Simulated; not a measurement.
# Geometry relaxation, with input and output: LiNbO2 (part 2 of 2)

Continued. System: LiNbO2 (P6₃/mmc, 8 atoms in the cell). Method: DFT, PBEsol, plane waves, PAW, no spin polarisation; cutoff 420 eV, 12×12×2 k-mesh, Fermi–Dirac smearing of 0.02 eV. The structure derives from a Materials Project entry. The geometry comes from this level: PBE.

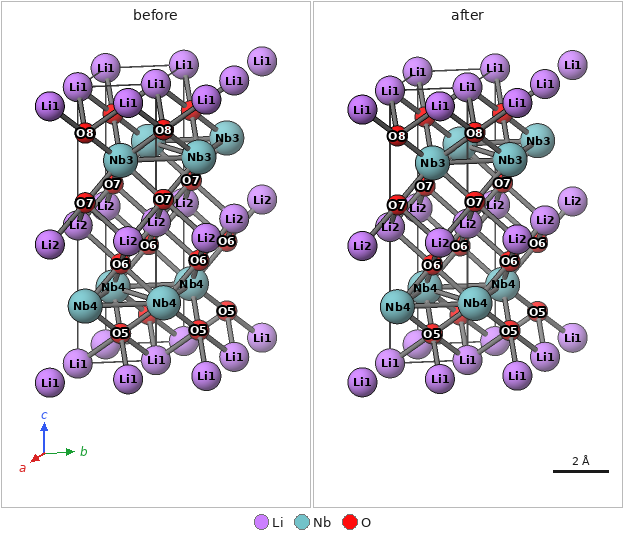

*Before (left) and after (right) the relaxation, at one scale (ball-and-stick view of the cell of the calculation, repeated 2 × 2 × 1, seen slightly off an axis).*

The largest moves relative to the cell, 0.004 Å, are those of O5, O6, O7 and O8. Nb and Li stay in place. Cell: a = b 2.920 → 2.892 Å (−1.0 %), c 10.531 → 10.393 Å (−1.3 %). Volume −3.2 %. Distances before and after: Nb3–Nb3 2.920 → 2.892 Å, Li1–O5 2.131 → 2.105 Å, Nb3–O7 2.147 → 2.126 Å. The space group stays P6_3/mmc (No. 194). Over 5 geometry steps the energy falls by 50.1 meV per cell of the calculation. The largest force component goes from 0.33 to 0.00015 eV/Å. The pressure goes from −6.58 to −0.01 GPa. The energy change given includes the shifts at the re-selections in mid-walk, which come without any move. A last SCF at the same geometry on a re-selected plane-wave basis shifts the energy by +0.4 meV per cell of the calculation. (Atoms are counted from 1 in the order of the input.)

```
basis re-selected at this cell: Δ(F+E_penalty+E_count) = +3.492e-4 eV, ΔP = -0.005 GPa vs the last step (what re-selecting the basis moved, of the pressure what is left beyond the Pulay correction that the steps carried, after the strain that the cell walked since its last selection, with what the two solves' SCF thresholds leave and, on support functions, any second-order correction that the steps lacked; it is no measure of the basis error at this ecutwfc). This SCF's stress stands 1.62e-2 GPa from its target on what of the cell is left free (relax.cell.stress_tol is 5.00e-2 GPa) and its largest allowed force component is 1.52e-4 eV/Å (relax.f_tol is 5.00e-3 eV/Å): within both
SCF converged after 8 iterations
Free energy (F): -11649.956545 eV
Harris-Foulkes:  -11649.956545 eV  (|F-HF|=1.82e-12)
Internal energy: -11649.956545 eV  (E = F + TS)
E sigma→0 (E₀):  -11649.956545 eV
Fermi energy:    14.485320 eV
--- Per-component energies (eV) ---
  E_band       = -318.947802
  E_kinetic    = 1542.546374
  E_local      = -3218.357082  (includes V_loc(G=0)·N_el)
  E_nonlocal   = 365.938650
  E_hartree    = 1103.244530
  E_xc         = -666.753733
  E_vxc        = -833.500504  (∫ρ·V_xc dr)
  E_paw        = -6683.018039  (= ΣΔE_a)
  E_vpaw       = -382.074188  (= ΣTr[D̂ρ^β])
  E_aug_tail   = 0.009889  (compensation charges beyond the density's cutoff)
  E_ewald      = -4094.085704
  E_core_change = 0.518569  (= ΣΔE_core)
  E_smearing   = -0.000000  (= −TS)
  E_closure    = -0.000000  (closes the sum)
  Σ components = -11649.956545   (vs F -11649.956545, Δ=0.00e0)
--- Forces (eV/Å), atoms counted from 1 ---
  atom   1  Li     0.00000000     0.00000000    -0.00000000
  atom   2  Li     0.00000000     0.00000000     0.00000000
  atom   3  Nb     0.00000000     0.00000000    -0.00000000
  atom   4  Nb    -0.00000000    -0.00000000     0.00000000
  atom   5  O     -0.00000000    -0.00000000     0.00015187
  atom   6  O     -0.00000000    -0.00000000    -0.00015187
  atom   7  O      0.00000000     0.00000000     0.00015187
  atom   8  O      0.00000000     0.00000000    -0.00015187
  max |Σ_I F_I| component: 9.25e-17 eV/Å
--- Stress (GPa, compression-positive) ---
       -0.011400       0.000000      -0.000000
       -0.000000      -0.011400       0.000000
       -0.000000       0.000000      -0.016236
  P = ⅓ Tr σ = -0.0130 GPa (-0.130 kbar)
--- Band table (eV; the first three rows and the last of 38) ---
  k-point 0: bands = ["-42.0336", "-42.0335", "-31.5364", "-31.5360", "-18.4955", "-18.4946", "-17.4933", "-17.4933", "-17.4932", "-17.4932", "-6.8409", "-6.6509", "-5.5675", "-5.3207", "5.4791", "6.4432", "8.3023", "8.4317", "8.4317", "8.4722", "8.4722", "9.1546", "9.1546", "9.2393", "9.2393", "9.9442", "13.2243", "13.6680", "15.3318", "15.3318", "15.4211", "15.4211", "16.6397", "16.6398", "16.6398", "16.6664"]
  k-point 1: bands = ["-42.0335", "-42.0335", "-31.5362", "-31.5362", "-18.4951", "-18.4951", "-17.4933", "-17.4933", "-17.4933", "-17.4933", "-6.7545", "-6.7545", "-5.4359", "-5.4359", "5.8627", "5.8627", "8.4508", "8.4508", "8.4508", "8.4508", "9.1808", "9.1808", "9.1980", "9.1980", "9.1980", "9.1980", "13.4935", "13.4935", "15.3765", "15.3765", "15.3765", "15.3765", "16.6454", "16.6454", "16.6896", "16.6896"]
  k-point 2: bands = ["-42.0200", "-42.0199", "-31.5344", "-31.5340", "-18.4688", "-18.4678", "-17.6029", "-17.6028", "-17.5145", "-17.5144", "-6.7526", "-6.5610", "-5.5905", "-5.3495", "5.5945", "6.5725", "8.0815", "8.1809", "8.2594", "8.5015", "8.5666", "8.8861", "9.0309", "9.1406", "9.3279", "10.0017", "13.1637", "13.3640", "15.3937", "15.3958", "15.5062", "15.5184", "16.4810", "16.5561", "16.7871", "16.8760"]
  k-point 37: bands = ["-41.7996", "-41.7996", "-31.5022", "-31.5022", "-18.6520", "-18.6520", "-18.3846", "-18.3846", "-18.0227", "-18.0227", "-5.8903", "-5.8903", "-5.3529", "-5.3529", "5.8683", "5.8683", "7.0139", "7.0139", "7.3224", "7.3224", "7.8074", "7.8074", "8.7467", "8.7467", "8.7708", "8.7708", "13.0495", "13.0495", "15.8074", "15.8074", "17.7250", "17.7250", "17.9140", "17.9140", "17.9335", "17.9335"]
--- Relaxed structure (6 steps of the walk, 6 accepted, 2 SCFs on fresh bases) ---
  F+E_penalty+E_count = -11649.95654540 eV   max|allowed force component| = 1.519e-4 eV/Å   (the final SCF, on the basis selected at the relaxed cell)
  cell:  # Å, volume = 75.2848 Å³
    - [2.892126793157791, 2.8589254635049896e-11, 0.0]
    - [-1.4460633966036547, 2.5046552738259753, 0.0]
    - [0.0, 0.0, 10.39302631106612]
  atoms:
    - { symbol: Li, position: [1.133549169655025e-34, 8.914213373050707e-35, -1.0294977433606272e-20] }
    - { symbol: Li, position: [1.8003773696700373e-34, 2.128900568635475e-34, 0.5000000000000001] }
    - { symbol: Nb, position: [0.33333333333333337, 0.6666666666666666, 0.75] }
    - { symbol: Nb, position: [0.6666666666666666, 0.33333333333333337, 0.25000000000000006] }
    - { symbol: O, position: [0.33333333333333337, 0.6666666666666666, 0.12338455195353722] }
    - { symbol: O, position: [0.33333333333333337, 0.6666666666666666, 0.3766154480464628] }
    - { symbol: O, position: [0.6666666666666666, 0.33333333333333337, 0.623384551953537] }
    - { symbol: O, position: [0.6666666666666666, 0.33333333333333337, 0.876615448046463] }
```

File rho_z.tsv:
```
# z_ang	rho[e/angstrom^3]
# format = dft-planar-average/11
# lattice	2.892126793	0.000000000	0.000000000
# lattice	-1.446063397	2.504655274	0.000000000
# lattice	0.000000000	0.000000000	10.393026311
# sites	8
# site	3	0.000000000	0.000000000	-0.000000000
# site	3	0.000000000	0.000000000	5.196513156
# site	41	-0.000000000	1.669770183	7.794769733
# site	41	1.446063397	0.834885091	2.598256578
# site	8	-0.000000000	1.669770183	1.282338895
# site	8	-0.000000000	1.669770183	3.914174261
# site	8	1.446063397	0.834885091	6.478852050
# site	8	1.446063397	0.834885091	9.110687416
0.000000	5.322598e-1
0.144348	4.609550e-1
0.288695	3.142622e-1
0.433043	2.185330e-1
0.577390	2.359849e-1
0.721738	3.525311e-1
0.866086	5.462308e-1
1.010433	7.721123e-1
1.154781	9.467055e-1
1.299128	1.013116e0
1.443476	9.636594e-1
1.587823	8.328473e-1
1.732171	7.066923e-1
1.876519	6.847499e-1
2.020866	8.003858e-1
2.165214	1.005902e0
2.309561	1.214629e0
2.453909	1.353832e0
2.598257	1.399798e0
2.742604	1.353832e0
2.886952	1.214629e0
3.031299	1.005902e0
3.175647	8.003858e-1
3.319995	6.847499e-1
3.464342	7.066923e-1
3.608690	8.328473e-1
3.753037	9.636594e-1
3.897385	1.013116e0
4.041732	9.467055e-1
4.186080	7.721123e-1
4.330428	5.462308e-1
4.474775	3.525311e-1
4.619123	2.359849e-1
4.763470	2.185330e-1
4.907818	3.142622e-1
5.052166	4.609550e-1
5.196513	5.322598e-1
5.340861	4.609550e-1
5.485208	3.142622e-1
5.629556	2.185330e-1
5.773904	2.359849e-1
5.918251	3.525311e-1
6.062599	5.462308e-1
6.206946	7.721123e-1
6.351294	9.467055e-1
6.495641	1.013116e0
6.639989	9.636594e-1
6.784337	8.328473e-1
6.928684	7.066923e-1
7.073032	6.847499e-1
7.217379	8.003858e-1
7.361727	1.005902e0
7.506075	1.214629e0
7.650422	1.353832e0
7.794770	1.399798e0
7.939117	1.353832e0
8.083465	1.214629e0
8.227812	1.005902e0
8.372160	8.003858e-1
8.516508	6.847499e-1
8.660855	7.066923e-1
8.805203	8.328473e-1
8.949550	9.636594e-1
9.093898	1.013116e0
9.238246	9.467055e-1
9.382593	7.721123e-1
9.526941	5.462308e-1
9.671288	3.525311e-1
9.815636	2.359849e-1
9.959984	2.185330e-1
10.104331	3.142622e-1
10.248679	4.609550e-1
```

Trajectory as extended XYZ (Å, eV, eV/Å), 8 frames, from step=1 to step=8:
```
8
Lattice="2.9203 0.0000 0.0000 -1.4601 2.5290 0.0000 0.0000 0.0000 10.5314" Properties=species:S:1:pos:R:3:forces:R:3 step=1 energy=-11649.90681 pressure_GPa=-6.58
Li    0.0000    0.0000    0.0000    0.0000   0.0000   0.0000
Li    0.0000    0.0000    5.2657    0.0000   0.0000   0.0000
Nb    0.0000    1.6860    7.8985    0.0000   0.0000   0.0000
Nb    1.4601    0.8430    2.6328    0.0000   0.0000   0.0000
O     0.0000    1.6860    1.3038    0.0000   0.0000   0.3314
O     0.0000    1.6860    3.9619    0.0000   0.0000  -0.3314
O     1.4601    0.8430    6.5695    0.0000   0.0000   0.3314
O     1.4601    0.8430    9.2276    0.0000   0.0000  -0.3314
8
Lattice="2.8831 0.0000 0.0000 -1.4416 2.4969 0.0000 0.0000 0.0000 10.4975" Properties=species:S:1:pos:R:3:forces:R:3 step=2 energy=-11649.95652 pressure_GPa=0.57
Li    0.0000    0.0000    0.0000    0.0000   0.0000   0.0000
Li    0.0000    0.0000    5.2487    0.0000   0.0000   0.0000
Nb    0.0000    1.6646    7.8731    0.0000   0.0000   0.0000
Nb    1.4416    0.8323    2.6244    0.0000   0.0000   0.0000
O     0.0000    1.6646    1.3047    0.0000   0.0000  -0.0550
O     0.0000    1.6646    3.9441    0.0000   0.0000   0.0550
O     1.4416    0.8323    6.5534    0.0000   0.0000  -0.0550
O     1.4416    0.8323    9.1928    0.0000   0.0000   0.0550
8
Lattice="2.8962 0.0000 0.0000 -1.4481 2.5082 0.0000 0.0000 0.0000 10.3913" Properties=species:S:1:pos:R:3:forces:R:3 step=3 energy=-11649.96309 pressure_GPa=0.08
Li    0.0000    0.0000    0.0000    0.0000   0.0000   0.0000
Li    0.0000    0.0000    5.1957    0.0000   0.0000   0.0000
Nb    0.0000    1.6721    7.7935    0.0000   0.0000   0.0000
Nb    1.4481    0.8361    2.5978    0.0000   0.0000   0.0000
O     0.0000    1.6721    1.2872    0.0000   0.0000  -0.0988
O     0.0000    1.6721    3.9084    0.0000   0.0000   0.0988
O     1.4481    0.8361    6.4829    0.0000   0.0000  -0.0988
O     1.4481    0.8361    9.1041    0.0000   0.0000   0.0988
8
Lattice="2.8935 0.0000 0.0000 -1.4467 2.5058 0.0000 0.0000 0.0000 10.4044" Properties=species:S:1:pos:R:3:forces:R:3 step=4 energy=-11649.96444 pressure_GPa=-0.05
Li    0.0000    0.0000    0.0000    0.0000   0.0000   0.0000
Li    0.0000    0.0000    5.2022    0.0000   0.0000   0.0000
Nb    0.0000    1.6705    7.8033    0.0000   0.0000   0.0000
Nb    1.4467    0.8353    2.6011    0.0000   0.0000   0.0000
O     0.0000    1.6705    1.2858    0.0000   0.0000  -0.0165
O     0.0000    1.6705    3.9164    0.0000   0.0000   0.0165
O     1.4467    0.8353    6.4880    0.0000   0.0000  -0.0165
O     1.4467    0.8353    9.1186    0.0000   0.0000   0.0165
8
Lattice="2.8930 0.0000 0.0000 -1.4465 2.5054 0.0000 0.0000 0.0000 10.4009" Properties=species:S:1:pos:R:3:forces:R:3 step=5 energy=-11649.96468 pressure_GPa=-0.03
Li    0.0000    0.0000    0.0000    0.0000   0.0000   0.0000
Li    0.0000    0.0000    5.2004    0.0000   0.0000   0.0000
Nb    0.0000    1.6703    7.8007    0.0000   0.0000   0.0000
Nb    1.4465    0.8351    2.6002    0.0000   0.0000   0.0000
O     0.0000    1.6703    1.2843    0.0000   0.0000  -0.0010
O     0.0000    1.6703    3.9162    0.0000   0.0000   0.0010
O     1.4465    0.8351    6.4847    0.0000   0.0000  -0.0010
O     1.4465    0.8351    9.1166    0.0000   0.0000   0.0010
8
Lattice="2.8930 0.0000 0.0000 -1.4465 2.5054 0.0000 0.0000 0.0000 10.4009" Properties=species:S:1:pos:R:3:forces:R:3 step=6 energy=-11649.95639 pressure_GPa=-0.22
Li    0.0000    0.0000    0.0000    0.0000   0.0000   0.0000
Li    0.0000    0.0000    5.2004    0.0000   0.0000   0.0000
Nb    0.0000    1.6703    7.8007    0.0000   0.0000   0.0000
Nb    1.4465    0.8351    2.6002    0.0000   0.0000   0.0000
O     0.0000    1.6703    1.2843    0.0000   0.0000  -0.0009
O     0.0000    1.6703    3.9162    0.0000   0.0000   0.0009
O     1.4465    0.8351    6.4847    0.0000   0.0000  -0.0009
O     1.4465    0.8351    9.1166    0.0000   0.0000   0.0009
8
Lattice="2.8921 0.0000 0.0000 -1.4461 2.5047 0.0000 0.0000 0.0000 10.3930" Properties=species:S:1:pos:R:3:forces:R:3 step=7 energy=-11649.95689 pressure_GPa=-0.01
Li    0.0000    0.0000    0.0000    0.0000   0.0000   0.0000
Li    0.0000    0.0000    5.1965    0.0000   0.0000   0.0000
Nb    0.0000    1.6698    7.7948    0.0000   0.0000   0.0000
Nb    1.4461    0.8349    2.5983    0.0000   0.0000   0.0000
O     0.0000    1.6698    1.2823    0.0000   0.0000   0.0002
O     0.0000    1.6698    3.9142    0.0000   0.0000  -0.0002
O     1.4461    0.8349    6.4789    0.0000   0.0000   0.0002
O     1.4461    0.8349    9.1107    0.0000   0.0000  -0.0002
8
Lattice="2.8921 0.0000 0.0000 -1.4461 2.5047 0.0000 0.0000 0.0000 10.3930" Properties=species:S:1:pos:R:3:forces:R:3 step=8 energy=-11649.95654 pressure_GPa=-0.01
Li    0.0000    0.0000    0.0000    0.0000   0.0000   0.0000
Li    0.0000    0.0000    5.1965    0.0000   0.0000   0.0000
Nb    0.0000    1.6698    7.7948    0.0000   0.0000   0.0000
Nb    1.4461    0.8349    2.5983    0.0000   0.0000   0.0000
O     0.0000    1.6698    1.2823    0.0000   0.0000   0.0002
O     0.0000    1.6698    3.9142    0.0000   0.0000  -0.0002
O     1.4461    0.8349    6.4789    0.0000   0.0000   0.0002
O     1.4461    0.8349    9.1107    0.0000   0.0000  -0.0002
```

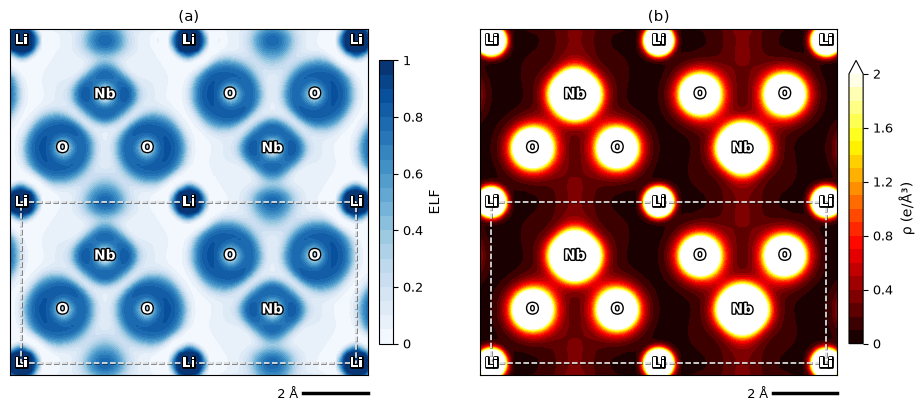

*(a) electron localisation function; (b) valence electron density on the (110) plane of the conventional cell.*

The section cuts through Li, Nb and O sites. Li–O (2.11 Å): ρ at the midpoint is about 0.25 e/Å³; the ELF is about 0.45 at the midpoint. Nb–O (2.13 Å): the density is about 0.64 e/Å³ at the midpoint; the ELF peaks at about 0.80 in the valence shell of O, 0.6 Å from its nucleus, and drops to about 0.20 between the two atoms. Away from the nuclei the density in this plane falls to 0.05 e/Å³ at its lowest. The strong features right at Li and Nb lie inside the PAW spheres (semicore, d or f shells) and say nothing about bonding. The plotted fields are those of the smooth pseudo-waves, so they aren't physical inside the PAW spheres.

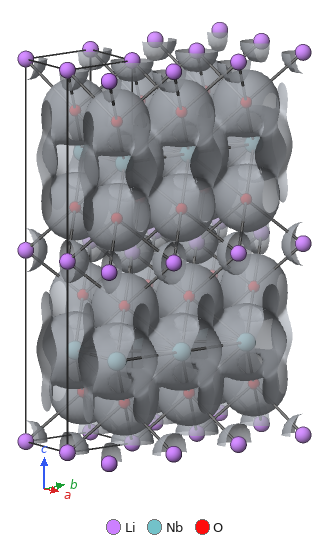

*Isosurface of the valence electron density at 0.5 e/Å³ (grey), seen slightly off an axis. Sticks mark near contacts. The outline is the cell set on symmetry axes.*

At this value the density is joined into sheets; it holds about 80 % of the electrons treated as valence (semicore included). It is pinched off along the Li–O (2.11 Å) and Nb–Nb (2.89 Å) contacts. On the grid the lowest density along these lines, outside the cores, is 0.19 e/Å³ (Li–O, 2.11 Å), 0.62 e/Å³ (Nb–O, 2.13 Å) and 0.29 e/Å³ (Nb–Nb, 2.89 Å).

The run was set up as follows.

The input:
```yaml
crystal:
  lattice:
    - [2.9202854213, 0.0, 0.0]
    - [-1.4601427107, 2.5290413612, 0.0]
    - [0.0, 0.0, 10.5313700732]
  atoms:
    - { symbol: Li, position: [0.0, 0.0, 0.0] }
    - { symbol: Li, position: [0.0, 0.0, 0.5] }
    - { symbol: Nb, position: [0.3333333333, 0.6666666667, 0.75] }
    - { symbol: Nb, position: [0.6666666667, 0.3333333333, 0.25] }
    - { symbol: O, position: [0.3333333333, 0.6666666667, 0.1238028532] }
    - { symbol: O, position: [0.3333333333, 0.6666666667, 0.3761971468] }
    - { symbol: O, position: [0.6666666667, 0.3333333333, 0.6238028532] }
    - { symbol: O, position: [0.6666666667, 0.3333333333, 0.8761971468] }
kpoints:
  mp_grid: { grid: [12, 12, 2] }
hamiltonian:
  xc: pbesol
scf:
  occupations: { method: fermi_dirac, width: 0.02 }
relax:
  f_tol: 0.005
  cell: {}
output:
  write_density: true
  write_potential: true
  elf: true
  volumetric_format: npy
```

Launch command:
```bash
dft run input.yaml --threads 4 --pin off --max-ram 6451MiB --backend cpu --events-out ev --progress --plain --runs-dir out
```

Key numbers:

| quantity | value |
| --- | --- |
| outcome | converged |
| space group (tolerance 0.01 Å) | P6₃/mmc (194) |
| electrons treated | 56 |
| free energy | −11649.9565 eV |
| Fermi energy | 14.485 eV |
| gap on the k-point mesh | 1.66 eV |
| pressure | −0.01 GPa |
| final volume | 75.28 Å³ |
| largest force (length of the vector) at the end | under 0.001 eV/Å |
| final cell | a = 2.892 Å, b = 2.892 Å, c = 10.393 Å, α = 90.00°, β = 90.00°, γ = 120.00° |
| hardware | 4 threads of Arm Neoverse V2, 24 GiB of memory available, shared host |
| wall time | 12 s (CPU time 46 s) |
| peak memory | 0.45 GiB |
